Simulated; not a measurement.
# Run report: MgTe, phonon calculation

System: MgTe (2 atoms in the cell).
Method: DFT, r2SCAN, plane waves, norm-conserving potentials.

The structure derives from a Materials Project entry. The run did not end well.

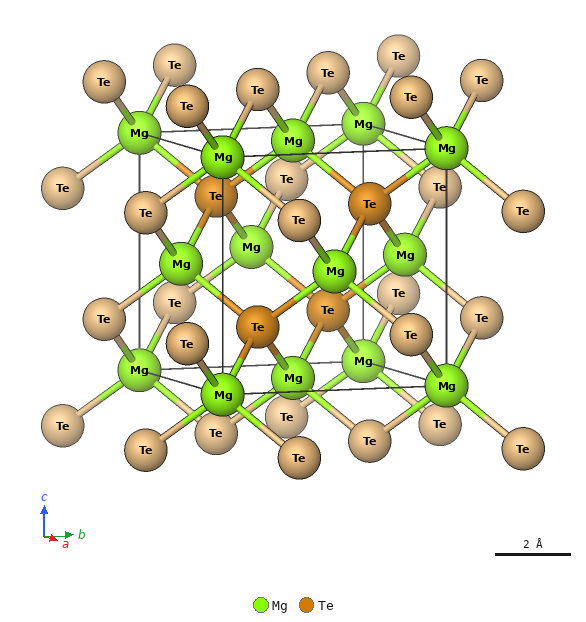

Fig. 1: The structure (ball-and-stick view of the cell 4 times as large as that of the calculation, set on its symmetry axes, seen slightly off an axis; neighbours outside the cell are drawn fainter). Near neighbours in the crystal (not all of them lie inside the picture): Mg has 4 Te at 2.76 Å; Te has 4 Mg at 2.76 Å.

### What the run reported

- outcome: stopped at the time limit
- space group (tolerance 0.01 Å): F-43m (216)
- hardware: 2 threads of Arm Neoverse V2, 24 GiB of memory available, shared host
- wall time: 2 min (CPU time 4 min)
- peak memory: 3.8 GiB

Settings chosen away from the usual ones: hamiltonian.pseudopotentials = {"kind": "nc", "accuracy": "standard"}, hamiltonian.xc = "r2scan". The run was cut off by its time limit, so the output is incomplete.

### Input file
```yaml
crystal:
  lattice:
    - [0.0, 3.1851979079, 3.1851979079]
    - [3.1851979079, 0.0, 3.1851979079]
    - [3.1851979079, 3.1851979079, 0.0]
  atoms:
    - { symbol: Mg, position: [0.0, 0.0, 0.0] }
    - { symbol: Te, position: [0.25, 0.25, 0.25] }
kpoints:
  mp_grid: { grid: [6, 6, 6] }
scf:
  occupations: { method: fixed }
hamiltonian:
  xc: r2scan
  pseudopotentials: { kind: nc, accuracy: standard }
phonons:
  method: dfpt
  dielectric: true
  rigid_motions: translations
```

Launched with:
```bash
dft run input.yaml --threads 2 --pin off --max-ram 5120MiB --backend cpu --events-out ev --progress --plain --runs-dir out
```

### What the program printed
```
Warning: hamiltonian.xc reads the kinetic-energy density τ on the library's norm-conserving files, and those of Mg, Te were made for PBE. This build holds files of Mg, Te that were made for r²SCAN, which a deck under this functional can read where it names no table (hamiltonian.pseudopotentials.accuracy or source), types no xc_functional and has no exact exchange, max_exx_coeff or level of output.embedding that keeps them out. To compare such runs, type hamiltonian.pseudopotentials: {kind: paw, frozen_core: stored} on both or, where PAW refuses one, {kind: nc, accuracy: standard}
Engine: dft, aarch64-unknown-linux-gnu
Pseudopotentials: kind: nc
Pseudopotential: Mg, nc, valence charge 10, recommended cutoff 1142.878222 eV (normal), Mg.nc.paw (PseudoDojo's, or run here from an input of PseudoDojo's; its table is named by hamiltonian.pseudopotentials.accuracy)
Pseudopotential: Te, nc, valence charge 16, recommended cutoff 1120 eV (normal), Te.nc.paw (PseudoDojo's, or run here from an input of PseudoDojo's; its table is named by hamiltonian.pseudopotentials.accuracy)
Functional definition: r2SCAN
  parameter k0 = 0.174
  parameter k1 = 0.065
  parameter a1 = 4.9479
  exchange = r2scan_x(k0 = k0, k1 = k1, a1 = a1)
  correlation = r2scan_c
Crystal: 2 atoms, lattice volume = 64.631 Å³
Basis set: ecut = 1142.878222 eV, 5769 PW (Γ), exchange–correlation on 250×250×250 points (125 copies of the dense FFT grid, shifted against one another)
Bands: 17, of which v1, the nominal top of the filled ones, is band 13 counted from 1 (12 counted from 0)
Symmetry: 24 space group operations
k-points: 46 of 216 (irreducible under 4 space group operations, time reversal used)
Non-local potential: Mg, projectors of the file, l = 0: 2, l = 1: 2
Non-local potential: Te, projectors of the file, l = 0: 3, l = 1: 2, l = 2: 2, l = 3: 2
Initial density: superposition of atomic densities (chi_scale 0.1, normalization cell, long waves kept (reshape's long-wave potential 0.00 eV rms))
Initial wavefunctions: pseudopotential atomic-orbital guess
Functional: x = r2scan, c = r2scan; τ floored in thin density (d = 2e-4 eV/Å³)
iter 1 solved again at ethr=2.08e-3 eV; its pass at ethr=3.10e-3 eV (dr2=5.40e-1 eV) is discarded
SCF iter   1: F=—  HF=-4514.705726 eV  |F-HF|=—  |Δ(HF+E_count)|=         —  Δρ=3.82e-2  dr2=5.45e-1  dr2_τ=7.42e-1  ethr=2.08e-3  ⟨swp⟩=1.0  Hψ=4700  notcnv=0  defer=47
preconditioner: auto → none  [insulator: Δε(μ)=2.925 eV  Ē_g=10.103 eV  n_scr=14 (ndim 8)  ℏωp=13.1 eV  f_vac=0.024  ε∞_Penn≈2.7]
SCF iter   2: F=—  HF=-4514.659041 eV  |F-HF|=—  |Δ(HF+E_count)|=   4.67e-2  Δρ=1.37e-2  dr2=8.39e-2  dr2_τ=1.28e-1  ethr=2.08e-3  ⟨swp⟩=2.3  Hψ=1502  notcnv=0  defer=84
SCF iter   3: F=—  HF=-4514.686316 eV  |F-HF|=—  |Δ(HF+E_count)|=   2.73e-2  Δρ=2.53e-3  dr2=1.77e-3  dr2_τ=8.18e-3  ethr=3.23e-4  ⟨swp⟩=3.7  Hψ=1364  notcnv=0  defer=87
SCF iter   4: F=—  HF=-4514.688002 eV  |F-HF|=—  |Δ(HF+E_count)|=   1.69e-3  Δρ=5.74e-4  dr2=1.72e-4  dr2_τ=3.88e-4  ethr=6.80e-6  ⟨swp⟩=2.9  Hψ=1341  notcnv=0  defer=86
SCF iter   5: F=—  HF=-4514.687996 eV  |F-HF|=—  |Δ(HF+E_count)|=   5.71e-6  Δρ=1.06e-4  dr2=3.70e-6  dr2_τ=2.30e-5  ethr=6.63e-7  ⟨swp⟩=2.0  Hψ=1284  notcnv=0  defer=86
SCF iter   6: F=—  HF=-4514.688000 eV  |F-HF|=—  |Δ(HF+E_count)|=   3.33e-6  Δρ=1.74e-5  dr2=5.71e-8  dr2_τ=1.50e-7  ethr=1.42e-8  ⟨swp⟩=3.0  Hψ=1279  notcnv=0  defer=86
SCF iter   7: F=—  HF=-4514.687941 eV  |F-HF|=—  |Δ(HF+E_count)|=   5.90e-5  Δρ=2.82e-6  dr2=1.49e-9  dr2_τ=1.24e-8  ethr=2.20e-10  ⟨swp⟩=2.0  Hψ=1202  notcnv=0  defer=45
SCF iter   8: F=-4514.687941 eV  HF=-4514.687941 eV  |F-HF|=5.46e-12  |Δ(HF+E_count)|=  8.33e-10  Δρ=1.51e-7  dr2=6.87e-12  dr2_τ=3.12e-11  ethr=1.00e-12  ⟨swp⟩=11.3  Hψ=5671  notcnv=0
SCF 1 converged in 8 iterations: F = -4514.687941 eV  dr2 = 6.87e-12
```

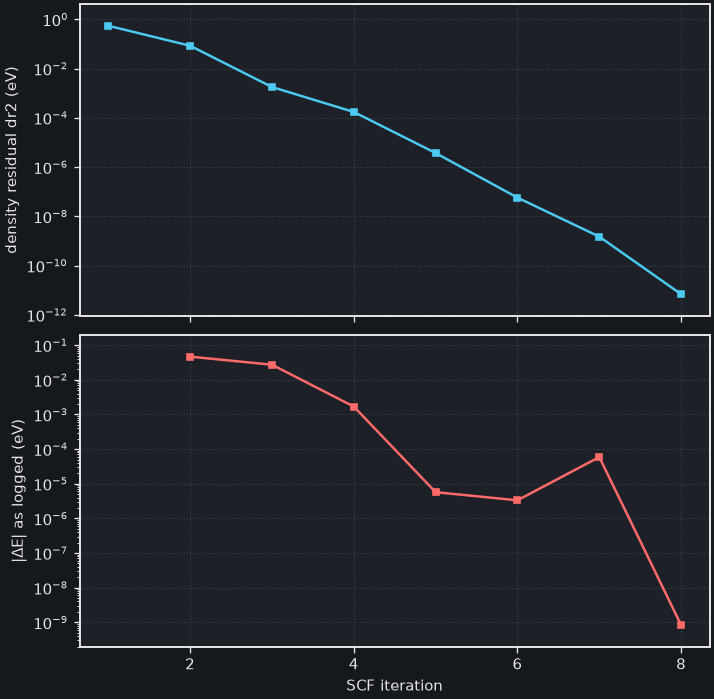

Fig. 2: Convergence of the self-consistent field: density residual dr2 and size of the energy change against the SCF iteration. The run ended after 8 iterations.

```
NSCF: frozen V_eff on 2 k-points
DFPT response loops at Γ: preconditioner auto → none (the input reference at scf.mixing.eps_inf says where Resta's filter doesn't serve); β = 0.50; Broyden in place of MSR1
```
